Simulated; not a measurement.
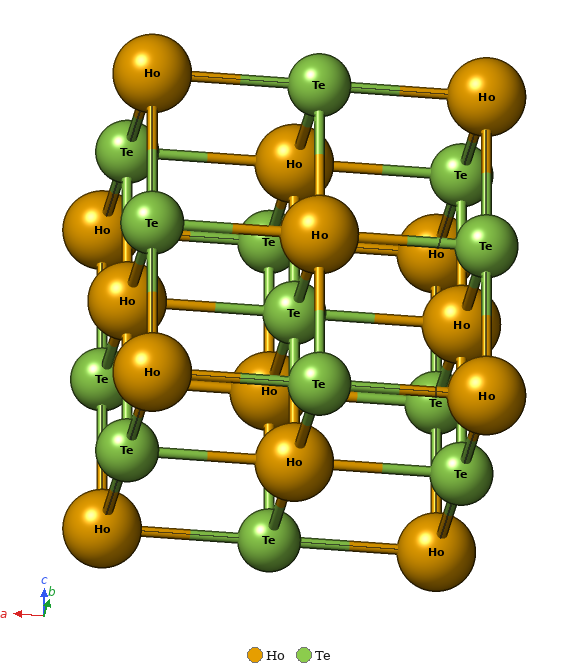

Drawn in the ball-and-stick manner and seen from a general direction. The conventional unit cell is outlined; an atom on or near a face, edge or corner is repeated at each equivalent position.

Which compound is drawn?

HoTe. The cell holds 4 Ho, 4 Te, counting shared atoms by their share.

To which lattice type does it belong?

Face-centred cubic.

Which of the 230 space groups is it?

Fm-3m (No. 225), with Ho on 4a and Te on 4b.

Which textbook structure type do you recognise?

Rock salt (NaCl type).

What does the coordination shell of Te look like?

Each Te has six Ho in an octahedral arrangement.

The model was built from a structure as deposited in the Crystallography Open Database. Earlier steps of the study may have refined or changed the cell and positions. The program was used for an electronic-structure calculation on it.

Cost: the run behind this (2 atoms in its input) needed 38 s of wall time on 2 threads of Arm Neoverse V1, with a peak memory of 0.45 GiB. The host was shared with other jobs. The program was a development build.
